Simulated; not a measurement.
# Geometry relaxation of Al12H2CN12O (part 1 of 6)

The run: geometry relaxation of Al12H2CN12O (slab, 28 atoms in the cell). Method and program: DFT PBE, scalar-relativistic, plane waves, PAW, no spin polarisation.

The structure derives from an entry of the Crystallography Open Database. The input holds or restrains some coordinates. It belongs to a series of runs on one base structure; here: 1 CH2O a cell, donor, over a bridge Al-N site.

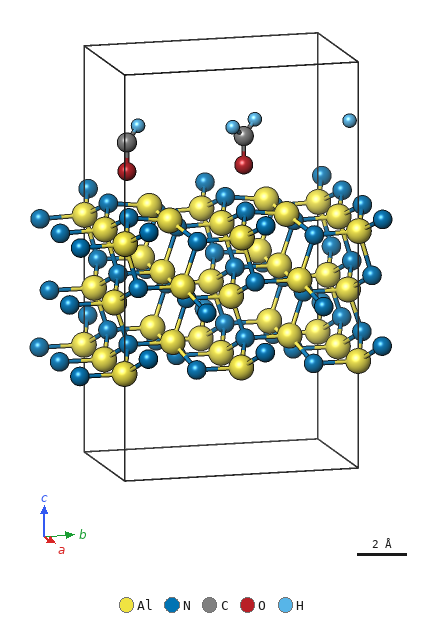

Fig. 1: The structure as given in the input (ball-and-stick view of the 1 × 2 repeat of the cell, with the vacuum cut short, seen slightly off an axis; bonded neighbours outside the cell are drawn too).

### The input
```yaml
crystal:
  lattice:
    - [6.260479125, 0.0, 0.0]
    - [0.0, 5.0179796543, 0.0]
    - [0.0, 0.0, 26.0870562891]
  atoms:
    - { symbol: Al, position: [0.5, 0.9982712825, 0.3066654938] }
    - { symbol: Al, position: [0.0, 0.9982712825, 0.3066654938] }
    - { symbol: "N", position: [0.5, 0.6167287175, 0.3066654938] }
    - { symbol: "N", position: [0.0, 0.6167287175, 0.3066654938] }
    - { symbol: Al, position: [0.75, 0.4982712825, 0.3413042173] }
    - { symbol: Al, position: [0.25, 0.4982712825, 0.3413042173] }
    - { symbol: "N", position: [0.75, 0.1167287175, 0.3413042173] }
    - { symbol: "N", position: [0.25, 0.1167287175, 0.3413042173] }
    - { symbol: Al, position: [0.75, 0.9982712825, 0.410581664] }
    - { symbol: Al, position: [0.25, 0.9982712825, 0.410581664] }
    - { symbol: "N", position: [0.75, 0.6167287175, 0.410581664] }
    - { symbol: "N", position: [0.25, 0.6167287175, 0.410581664] }
    - { symbol: Al, position: [0.0, 0.4960920293, 0.4431434069] }
    - { symbol: Al, position: [0.5, 0.4960920293, 0.4431434069] }
    - { symbol: "N", position: [0.0, 0.1165819618, 0.4439428554] }
    - { symbol: "N", position: [0.5, 0.1165819618, 0.4439428554] }
    - { symbol: Al, position: [0.0, 1.0041493089, 0.5168641568] }
    - { symbol: Al, position: [0.5, 1.0041493089, 0.5168641568] }
    - { symbol: "N", position: [0.0, 0.6229627751, 0.5144859596] }
    - { symbol: "N", position: [0.5, 0.6229627751, 0.5144859596] }
    - { symbol: Al, position: [0.25, 0.4721229371, 0.5383490386] }
    - { symbol: Al, position: [0.75, 0.4721229371, 0.5383490386] }
    - { symbol: "N", position: [0.25, 0.1211821503, 0.5463105802] }
    - { symbol: "N", position: [0.75, 0.1211821503, 0.5463105802] }
    - { symbol: C, position: [0.875, 1.0626657296, 0.6747075892] }
    - { symbol: O, position: [0.875, 1.0626657296, 0.6279602679] }
    - { symbol: H, position: [0.9814730852, 0.9308321546, 0.695491843] }
    - { symbol: H, position: [0.7685269148, 1.1944993046, 0.695491843] }
basis:
  ecutwfc: 420
kpoints:
  mp_grid: { grid: [3, 3, 1] }
hamiltonian:
  xc: pbe
scf:
  occupations: { method: gaussian, width: 0.05 }
output:
  forces: true
  eigenvalues: true
  write_density: true
  write_potential: true
  elf: true
  volumetric_format: npy
relax:
  adjacent_minimum: "off"
  f_tol: 0.04
  max_steps: 100
  constraints: [{ sites: [0, 1, 2, 3, 4, 5, 6, 7, 8, 9, 10, 11] }]
efield:
  axis: 3
  dipole_correction: true
  ramp_width: 0.04
```

Launch command:
```bash
dft run input.yaml --threads 2 --pin off --max-ram 6144MiB --backend cpu --events-out ev --progress --plain --runs-dir out
```

### The program's output
```
Engine: dft, aarch64-unknown-linux-gnu
Pseudopotentials: kind: paw
Pseudopotential: Al, paw, valence charge 3, recommended cutoff 420 eV (normal), Al.paw
Pseudopotential: N, paw, valence charge 5, recommended cutoff 420 eV (normal), N.paw
Pseudopotential: C, paw, valence charge 4, recommended cutoff 420 eV (normal), C.paw
Pseudopotential: O, paw, valence charge 6, recommended cutoff 420 eV (normal), O.paw
Pseudopotential: H, paw, valence charge 1, recommended cutoff 420 eV (normal), H.paw
Functional definition: PBE
  parameter kappa = 0.804
  parameter beta = 0.06672455060314922
  exchange = pbe_x(kappa = kappa, mu = beta*pi^2/3)
  correlation = pbe_c(beta = beta)
Crystal: 28 atoms, lattice volume = 819.524 Å³
Basis set: ecut = 420 eV, 16087 PW (Γ), exchange–correlation on 90×72×360 points (8 copies of the dense FFT grid, shifted against one another)
Bands: 82, of which v1, the nominal top of the filled ones, is band 54 counted from 1 (53 counted from 0)
Symmetry: 1 space group operations
Space group: P1 (ITA 1), of the structure as read, at distance tolerance 9.4e-5 Å
k-points: 5 of 9 (time reversal used)
Non-local potential: Al, projectors of the file, l = 0: 2, l = 1: 2, l = 2: 1
Non-local potential: N, projectors of the file, l = 0: 2, l = 1: 2, l = 2: 1
Non-local potential: C, projectors of the file, l = 0: 2, l = 1: 2, l = 2: 1
Non-local potential: O, projectors of the file, l = 0: 2, l = 1: 2, l = 2: 1
Non-local potential: H, projectors of the file, l = 0: 2, l = 1: 1
PAW form: soft (Blöchl's): semilocal exchange-correlation on the pseudo side does not see the compensation charge
PAW one-centre angular grid: Al, 110 points (default); XC on 64 Gauss nodes
PAW one-centre angular grid: N, 110 points (default); XC on 64 Gauss nodes
PAW one-centre angular grid: C, 110 points (default); XC on 64 Gauss nodes
PAW one-centre angular grid: O, 110 points (default); XC on 64 Gauss nodes
PAW one-centre angular grid: H, 110 points (default); XC on 64 Gauss nodes
Initial density: superposition of atomic densities (neutral atoms: chi_scale 0, normalization atom), corrected by the library's trained network
Initial wavefunctions: pseudopotential atomic-orbital guess
Functional: x = pbe(κ = 0.804, μ = 0.2195149727645171), c = pbe(β = 0.06672455060314922)
SCF iter   1: F=—  HF=-11929.723316 eV  |F-HF|=—  |Δ(HF+E_count)|=         —  Δρ=3.60e-3  dr2=9.26e-2  ethr=1.77e-3  p=0.113 e·Å  D=2.49e-2 V/Å  ΔV_dip=-0.65 eV  dr2_dipole=5.75e-3  V_vac-E_F(+/−)=3.57/4.21 eV  ⟨swp⟩=9.6  Hψ=2566  notcnv=0  defer=74
efield: sawtooth ramp at fractional position 0.9811 (placed from the atoms, in the widest stretch of the axis that holds none; the zero of the levels goes with the place), width 0.0400; the density the first Hamiltonian is built on has a dipole p = 0.113 e·Å; the dipole correction subtracts the counter field D = 2.49e-2 V/Å, which shifts the + side's vacuum level by -0.65 eV against the − side's; the planar-averaged density in the ramp window peaks in size at 2.3e-5 e/Å³
preconditioner: auto → Resta (q_TF=auto, 1.946 Å⁻¹)  ε∞=2.4  [insulator: Δε(μ)=1.388 eV  Ē_g=11.134 eV  σ=0.050 eV  W_gap=1.00  n_scr=104 (ndim 8)  ℏωp=13.4 eV  f_vac=0.573  D(μ)=0.00/eV (n_scr^D=0)  ε∞_Penn≈2.4  vacuum switching on, ρ_ref=9.0e-3 e/Å³]
SCF iter   2: F=—  HF=-11929.706417 eV  |F-HF|=—  |Δ(HF+E_count)|=   1.69e-2  Δρ=1.94e-3  dr2=2.54e-2  ethr=8.58e-5  p=0.205 e·Å  D=4.52e-2 V/Å  ΔV_dip=-1.18 eV  dr2_dipole=1.35e-3  V_vac-E_F(+/−)=3.02/4.20 eV  ⟨swp⟩=2.0  Hψ=774  notcnv=0  defer=111
SCF iter   3: F=—  HF=-11929.703375 eV  |F-HF|=—  |Δ(HF+E_count)|=   3.04e-3  Δρ=1.08e-3  dr2=9.69e-3  ethr=2.36e-5  p=0.256 e·Å  D=5.66e-2 V/Å  ΔV_dip=-1.48 eV  dr2_dipole=2.49e-9  V_vac-E_F(+/−)=2.75/4.22 eV  ⟨swp⟩=2.0  Hψ=552  notcnv=0  defer=111
SCF iter   4: F=—  HF=-11929.702807 eV  |F-HF|=—  |Δ(HF+E_count)|=   5.69e-4  Δρ=2.86e-4  dr2=6.87e-4  ethr=8.97e-6  p=0.279 e·Å  D=6.15e-2 V/Å  ΔV_dip=-1.61 eV  dr2_dipole=2.48e-5  V_vac-E_F(+/−)=2.59/4.19 eV  ⟨swp⟩=2.0  Hψ=773  notcnv=0  defer=111
SCF iter   5: F=—  HF=-11929.702803 eV  |F-HF|=—  |Δ(HF+E_count)|=   4.09e-6  Δρ=1.42e-4  dr2=1.92e-4  ethr=6.36e-7  p=0.282 e·Å  D=6.24e-2 V/Å  ΔV_dip=-1.63 eV  dr2_dipole=2.33e-6  V_vac-E_F(+/−)=2.57/4.20 eV  ⟨swp⟩=2.0  Hψ=569  notcnv=0  defer=111
SCF iter   6: F=-11929.702802 eV  HF=-11929.702807 eV  |F-HF|=4.75e-6  |Δ(HF+E_count)|=   4.47e-6  Δρ=4.16e-5  dr2=2.12e-5  ethr=3.70e-8  p=0.282 e·Å  D=6.23e-2 V/Å  ΔV_dip=-1.63 eV  dr2_dipole=2.54e-6  V_vac-E_F(+/−)=2.57/4.20 eV  ⟨swp⟩=34.2  Hψ=5474  notcnv=0
SCF 1 converged in 6 iterations: F = -11929.702802 eV  dr2 = 2.12e-5
  greatest PAW one-centre occupation: 0.887 electrons in one spin orbital (limit 2), on the O atom at site 25 (counted from 0), in its partial waves of l = 0
relax step   1: F+E_penalty+E_count = -11929.70280234 eV  Δ(F+E_penalty+E_count) = +0.000e0 eV  max|allowed force component| = 2.075e0 eV/Å  Δτ_max = 0.0000 Å  (6 SCF iters, dr2 threshold 4.00e-5 eV, accepted)
Initial density: handed on by an earlier stage of this run
Initial wavefunctions: those handed on with the density
iter 1 solved again at ethr=4.13e-4 eV; its pass at ethr=3.10e-3 eV (dr2=4.46e-1 eV) is discarded
SCF iter   1: F=—  HF=-11930.174038 eV  |F-HF|=—  |Δ(HF+E_count)|=         —  Δρ=1.31e-2  dr2=4.54e-1  ethr=4.13e-4  p=0.282 e·Å  D=6.23e-2 V/Å  ΔV_dip=-1.63 eV  dr2_dipole=5.75e-7  V_vac-E_F(+/−)=2.64/4.26 eV  ⟨swp⟩=1.4  Hψ=1625  notcnv=0  defer=98
efield: sawtooth ramp at fractional position 0.9811 (handed on by an earlier solve), width 0.0400; the density the first Hamiltonian is built on has a dipole p = 0.282 e·Å; the dipole correction subtracts the counter field D = 6.23e-2 V/Å, which shifts the + side's vacuum level by -1.63 eV against the − side's; the planar-averaged density in the ramp window peaks in size at 2.4e-7 e/Å³
preconditioner: auto → Resta (q_TF=auto, 1.946 Å⁻¹)  ε∞=2.5  [insulator: Δε(μ)=1.465 eV  Ē_g=10.963 eV  σ=0.050 eV  W_gap=1.00  n_scr=104 (ndim 8)  ℏωp=13.4 eV  f_vac=0.574  D(μ)=0.00/eV (n_scr^D=0)  ε∞_Penn≈2.5  vacuum switching on, ρ_ref=8.7e-3 e/Å³]
SCF iter   2: F=—  HF=-11930.093394 eV  |F-HF|=—  |Δ(HF+E_count)|=   8.06e-2  Δρ=6.04e-3  dr2=8.08e-2  ethr=4.13e-4  p=0.277 e·Å  D=6.12e-2 V/Å  ΔV_dip=-1.60 eV  dr2_dipole=5.19e-5  V_vac-E_F(+/−)=2.66/4.26 eV  ⟨swp⟩=2.8  Hψ=536  notcnv=0  defer=98
SCF iter   3: F=—  HF=-11930.088045 eV  |F-HF|=—  |Δ(HF+E_count)|=   5.35e-3  Δρ=1.01e-3  dr2=5.64e-3  ethr=7.48e-5  p=0.273 e·Å  D=6.03e-2 V/Å  ΔV_dip=-1.57 eV  dr2_dipole=1.64e-4  V_vac-E_F(+/−)=2.69/4.26 eV  ⟨swp⟩=2.0  Hψ=685  notcnv=0  defer=109
SCF iter   4: F=—  HF=-11930.087946 eV  |F-HF|=—  |Δ(HF+E_count)|=   9.89e-5  Δρ=5.90e-4  dr2=2.80e-3  ethr=5.22e-6  p=0.288 e·Å  D=6.36e-2 V/Å  ΔV_dip=-1.66 eV  dr2_dipole=4.78e-5  V_vac-E_F(+/−)=2.60/4.26 eV  ⟨swp⟩=2.0  Hψ=743  notcnv=0  defer=109
SCF iter   5: F=—  HF=-11930.087436 eV  |F-HF|=—  |Δ(HF+E_count)|=   5.10e-4  Δρ=1.18e-4  dr2=1.41e-4  ethr=2.59e-6  p=0.287 e·Å  D=6.33e-2 V/Å  ΔV_dip=-1.65 eV  dr2_dipole=1.89e-6  V_vac-E_F(+/−)=2.61/4.26 eV  ⟨swp⟩=2.0  Hψ=561  notcnv=0  defer=109
SCF iter   6: F=-11930.087411 eV  HF=-11930.087416 eV  |F-HF|=5.48e-6  |Δ(HF+E_count)|=   1.95e-5  Δρ=4.46e-5  dr2=1.62e-5  ethr=9.26e-8  p=0.286 e·Å  D=6.33e-2 V/Å  ΔV_dip=-1.65 eV  dr2_dipole=4.52e-7  V_vac-E_F(+/−)=2.61/4.26 eV  ⟨swp⟩=25.6  Hψ=4649  notcnv=0
SCF 2 converged in 6 iterations: F = -11930.087411 eV  dr2 = 1.62e-5
  greatest PAW one-centre occupation: 0.885 electrons in one spin orbital (limit 2), on the O atom at site 25 (counted from 0), in its partial waves of l = 0
relax step   2: F+E_penalty+E_count = -11930.08741101 eV  Δ(F+E_penalty+E_count) = -3.846e-1 eV  max|allowed force component| = 1.027e0 eV/Å  Δτ_max = 0.1947 Å  (6 SCF iters, dr2 threshold 1.00e-4 eV, accepted)
[... from here on the SCF iterations and repeated set-up lines of each step are left out, up to the last step ...]
SCF 3 converged in 7 iterations: F = -11930.088611 eV  dr2 = 2.72e-6
relax step   3: F+E_penalty+E_count = -11930.08861079 eV  Δ(F+E_penalty+E_count) = -1.200e-3 eV  max|allowed force component| = 1.618e0 eV/Å  Δτ_max = 0.1928 Å  (7 SCF iters, dr2 threshold 6.59e-5 eV, accepted)
SCF 4 converged in 6 iterations: F = -11930.261108 eV  dr2 = 1.86e-5
relax step   4: F+E_penalty+E_count = -11930.26110815 eV  Δ(F+E_penalty+E_count) = -1.725e-1 eV  max|allowed force component| = 2.227e0 eV/Å  Δτ_max = 0.1947 Å  (6 SCF iters, dr2 threshold 1.00e-4 eV, accepted)
SCF 5 converged in 6 iterations: F = -11930.380417 eV  dr2 = 1.18e-5
relax step   5: F+E_penalty+E_count = -11930.38041659 eV  Δ(F+E_penalty+E_count) = -1.193e-1 eV  max|allowed force component| = 8.881e-1 eV/Å  Δτ_max = 0.2000 Å  (6 SCF iters, dr2 threshold 1.00e-4 eV, accepted)
SCF 6 converged in 6 iterations: F = -11930.447974 eV  dr2 = 1.00e-5
relax step   6: F+E_penalty+E_count = -11930.44797410 eV  Δ(F+E_penalty+E_count) = -6.756e-2 eV  max|allowed force component| = 4.922e-1 eV/Å  Δτ_max = 0.2000 Å  (6 SCF iters, dr2 threshold 1.00e-4 eV, accepted)
SCF 7 converged in 6 iterations: F = -11930.487697 eV  dr2 = 1.68e-5
relax step   7: F+E_penalty+E_count = -11930.48769734 eV  Δ(F+E_penalty+E_count) = -3.972e-2 eV  max|allowed force component| = 5.190e-1 eV/Å  Δτ_max = 0.2000 Å  (6 SCF iters, dr2 threshold 3.85e-5 eV, accepted)
SCF 8 converged in 6 iterations: F = -11930.519697 eV  dr2 = 1.22e-5
relax step   8: F+E_penalty+E_count = -11930.51969738 eV  Δ(F+E_penalty+E_count) = -3.200e-2 eV  max|allowed force component| = 5.413e-1 eV/Å  Δτ_max = 0.1941 Å  (6 SCF iters, dr2 threshold 8.27e-5 eV, accepted)
SCF 9 converged in 6 iterations: F = -11930.542182 eV  dr2 = 3.82e-6
relax step   9: F+E_penalty+E_count = -11930.54218185 eV  Δ(F+E_penalty+E_count) = -2.248e-2 eV  max|allowed force component| = 5.992e-1 eV/Å  Δτ_max = 0.1944 Å  (6 SCF iters, dr2 threshold 1.00e-4 eV, accepted)
SCF 10 converged in 6 iterations: F = -11930.276812 eV  dr2 = 4.15e-5
relax step  10: F+E_penalty+E_count = -11930.27681183 eV  Δ(F+E_penalty+E_count) = +2.654e-1 eV  max|allowed force component| = 2.090e0 eV/Å  Δτ_max = 0.1926 Å  (6 SCF iters, dr2 threshold 1.00e-4 eV, rejected (line search))
SCF 11 converged in 10 iterations: F = -11930.561962 eV  dr2 = 4.06e-10
relax step  11: F+E_penalty+E_count = -11930.56196236 eV  Δ(F+E_penalty+E_count) = -1.978e-2 eV  max|allowed force component| = 4.244e-1 eV/Å  Δτ_max = 0.0963 Å  (10 SCF iters, accepted)
SCF 12 converged in 6 iterations: F = -11930.579302 eV  dr2 = 4.70e-6
relax step  12: F+E_penalty+E_count = -11930.57930198 eV  Δ(F+E_penalty+E_count) = -1.734e-2 eV  max|allowed force component| = 2.383e-1 eV/Å  Δτ_max = 0.0976 Å  (6 SCF iters, dr2 threshold 9.04e-5 eV, accepted)
SCF 13 converged in 6 iterations: F = -11930.604617 eV  dr2 = 1.25e-6
relax step  13: F+E_penalty+E_count = -11930.60461682 eV  Δ(F+E_penalty+E_count) = -2.531e-2 eV  max|allowed force component| = 3.105e-1 eV/Å  Δτ_max = 0.1500 Å  (6 SCF iters, dr2 threshold 1.79e-5 eV, accepted)
SCF 14 converged in 6 iterations: F = -11930.630465 eV  dr2 = 2.50e-6
relax step  14: F+E_penalty+E_count = -11930.63046496 eV  Δ(F+E_penalty+E_count) = -2.585e-2 eV  max|allowed force component| = 4.520e-1 eV/Å  Δτ_max = 0.2000 Å  (6 SCF iters, dr2 threshold 3.04e-5 eV, accepted)
SCF 15 converged in 6 iterations: F = -11930.641494 eV  dr2 = 2.08e-6
relax step  15: F+E_penalty+E_count = -11930.64149369 eV  Δ(F+E_penalty+E_count) = -1.103e-2 eV  max|allowed force component| = 7.994e-1 eV/Å  Δτ_max = 0.1937 Å  (6 SCF iters, dr2 threshold 1.00e-4 eV, accepted)
SCF 16 converged in 5 iterations: F = -11930.657900 eV  dr2 = 6.08e-6
relax step  16: F+E_penalty+E_count = -11930.65789992 eV  Δ(F+E_penalty+E_count) = -1.641e-2 eV  max|allowed force component| = 5.706e-1 eV/Å  Δτ_max = 0.0681 Å  (5 SCF iters, dr2 threshold 1.00e-4 eV, accepted)
SCF 17 converged in 4 iterations: F = -11930.661240 eV  dr2 = 4.16e-5
relax step  17: F+E_penalty+E_count = -11930.66124011 eV  Δ(F+E_penalty+E_count) = -3.340e-3 eV  max|allowed force component| = 5.278e-1 eV/Å  Δτ_max = 0.0243 Å  (4 SCF iters, dr2 threshold 1.00e-4 eV, accepted)
SCF 18 converged in 6 iterations: F = -11930.563373 eV  dr2 = 4.02e-6
relax step  18: F+E_penalty+E_count = -11930.56337262 eV  Δ(F+E_penalty+E_count) = +9.787e-2 eV  max|allowed force component| = 1.897e0 eV/Å  Δτ_max = 0.1936 Å  (6 SCF iters, dr2 threshold 1.00e-4 eV, rejected (line search))
SCF 19 converged in 8 iterations: F = -11930.678464 eV  dr2 = 4.23e-8
relax step  19: F+E_penalty+E_count = -11930.67846403 eV  Δ(F+E_penalty+E_count) = -1.722e-2 eV  max|allowed force component| = 2.098e-1 eV/Å  Δτ_max = 0.0946 Å  (8 SCF iters, accepted)
SCF 20 converged in 7 iterations: F = -11930.691606 eV  dr2 = 1.68e-7
relax step  20: F+E_penalty+E_count = -11930.69160587 eV  Δ(F+E_penalty+E_count) = -1.314e-2 eV  max|allowed force component| = 2.236e-1 eV/Å  Δτ_max = 0.0952 Å  (7 SCF iters, dr2 threshold 6.95e-6 eV, accepted)
SCF 21 converged in 7 iterations: F = -11930.700110 eV  dr2 = 4.05e-7
relax step  21: F+E_penalty+E_count = -11930.70011024 eV  Δ(F+E_penalty+E_count) = -8.504e-3 eV  max|allowed force component| = 2.363e-1 eV/Å  Δτ_max = 0.1014 Å  (7 SCF iters, dr2 threshold 7.90e-6 eV, accepted)
SCF 22 converged in 6 iterations: F = -11930.712848 eV  dr2 = 4.18e-6
relax step  22: F+E_penalty+E_count = -11930.71284838 eV  Δ(F+E_penalty+E_count) = -1.274e-2 eV  max|allowed force component| = 3.722e-1 eV/Å  Δτ_max = 0.1948 Å  (6 SCF iters, dr2 threshold 5.59e-5 eV, accepted)
SCF 23 converged in 6 iterations: F = -11930.722829 eV  dr2 = 6.46e-6
relax step  23: F+E_penalty+E_count = -11930.72282941 eV  Δ(F+E_penalty+E_count) = -9.981e-3 eV  max|allowed force component| = 5.417e-1 eV/Å  Δτ_max = 0.1951 Å  (6 SCF iters, dr2 threshold 1.00e-4 eV, accepted)
SCF 24 converged in 6 iterations: F = -11930.679513 eV  dr2 = 1.50e-5
relax step  24: F+E_penalty+E_count = -11930.67951253 eV  Δ(F+E_penalty+E_count) = +4.332e-2 eV  max|allowed force component| = 1.401e0 eV/Å  Δτ_max = 0.1956 Å  (6 SCF iters, dr2 threshold 1.00e-4 eV, rejected (line search))
SCF 25 converged in 8 iterations: F = -11930.733392 eV  dr2 = 1.84e-8
relax step  25: F+E_penalty+E_count = -11930.73339223 eV  Δ(F+E_penalty+E_count) = -1.056e-2 eV  max|allowed force component| = 4.849e-1 eV/Å  Δτ_max = 0.0978 Å  (8 SCF iters, accepted)
SCF 26 converged in 5 iterations: F = -11930.742960 eV  dr2 = 1.01e-5
relax step  26: F+E_penalty+E_count = -11930.74296040 eV  Δ(F+E_penalty+E_count) = -9.568e-3 eV  max|allowed force component| = 3.822e-1 eV/Å  Δτ_max = 0.0976 Å  (5 SCF iters, dr2 threshold 1.00e-4 eV, accepted)
SCF 27 converged in 6 iterations: F = -11930.759761 eV  dr2 = 4.54e-6
relax step  27: F+E_penalty+E_count = -11930.75976146 eV  Δ(F+E_penalty+E_count) = -1.680e-2 eV  max|allowed force component| = 2.459e-1 eV/Å  Δτ_max = 0.1447 Å  (6 SCF iters, dr2 threshold 9.08e-5 eV, accepted)
SCF 28 converged in 6 iterations: F = -11930.779806 eV  dr2 = 1.08e-5
relax step  28: F+E_penalty+E_count = -11930.77980629 eV  Δ(F+E_penalty+E_count) = -2.004e-2 eV  max|allowed force component| = 2.462e-1 eV/Å  Δτ_max = 0.1936 Å  (6 SCF iters, dr2 threshold 2.50e-5 eV, accepted)
SCF 29 converged in 7 iterations: F = -11930.806069 eV  dr2 = 1.77e-6
relax step  29: F+E_penalty+E_count = -11930.80606880 eV  Δ(F+E_penalty+E_count) = -2.626e-2 eV  max|allowed force component| = 2.875e-1 eV/Å  Δτ_max = 0.1904 Å  (7 SCF iters, dr2 threshold 2.51e-5 eV, accepted)
SCF 30 converged in 6 iterations: F = -11930.823000 eV  dr2 = 1.24e-5
relax step  30: F+E_penalty+E_count = -11930.82299977 eV  Δ(F+E_penalty+E_count) = -1.693e-2 eV  max|allowed force component| = 2.505e-1 eV/Å  Δτ_max = 0.1950 Å  (6 SCF iters, dr2 threshold 8.26e-5 eV, accepted)
SCF 31 converged in 6 iterations: F = -11930.853149 eV  dr2 = 7.26e-6
relax step  31: F+E_penalty+E_count = -11930.85314859 eV  Δ(F+E_penalty+E_count) = -3.015e-2 eV  max|allowed force component| = 3.696e-1 eV/Å  Δτ_max = 0.1933 Å  (6 SCF iters, dr2 threshold 4.77e-5 eV, accepted)
SCF 32 converged in 6 iterations: F = -11930.894443 eV  dr2 = 2.05e-5
relax step  32: F+E_penalty+E_count = -11930.89444322 eV  Δ(F+E_penalty+E_count) = -4.129e-2 eV  max|allowed force component| = 6.554e-1 eV/Å  Δτ_max = 0.1950 Å  (6 SCF iters, dr2 threshold 1.00e-4 eV, accepted)
SCF 33 converged in 6 iterations: F = -11930.943408 eV  dr2 = 1.01e-5
relax step  33: F+E_penalty+E_count = -11930.94340824 eV  Δ(F+E_penalty+E_count) = -4.897e-2 eV  max|allowed force component| = 7.214e-1 eV/Å  Δτ_max = 0.1946 Å  (6 SCF iters, dr2 threshold 1.00e-4 eV, accepted)
SCF 34 converged in 6 iterations: F = -11931.026749 eV  dr2 = 1.32e-5
relax step  34: F+E_penalty+E_count = -11931.02674947 eV  Δ(F+E_penalty+E_count) = -8.334e-2 eV  max|allowed force component| = 4.214e-1 eV/Å  Δτ_max = 0.1952 Å  (6 SCF iters, dr2 threshold 1.00e-4 eV, accepted)
SCF 35 converged in 6 iterations: F = -11931.131226 eV  dr2 = 8.89e-6
relax step  35: F+E_penalty+E_count = -11931.13122647 eV  Δ(F+E_penalty+E_count) = -1.045e-1 eV  max|allowed force component| = 4.947e-1 eV/Å  Δτ_max = 0.1934 Å  (6 SCF iters, dr2 threshold 6.06e-5 eV, accepted)
SCF 36 converged in 6 iterations: F = -11931.322169 eV  dr2 = 1.67e-5
```

Cost: the PBE relaxation behind this (28 atoms in its input) took 23 min on 2 threads of Arm Neoverse V1, with a peak memory of 1.4 GiB. The host was shared, so the time is rough. The program was a development build.
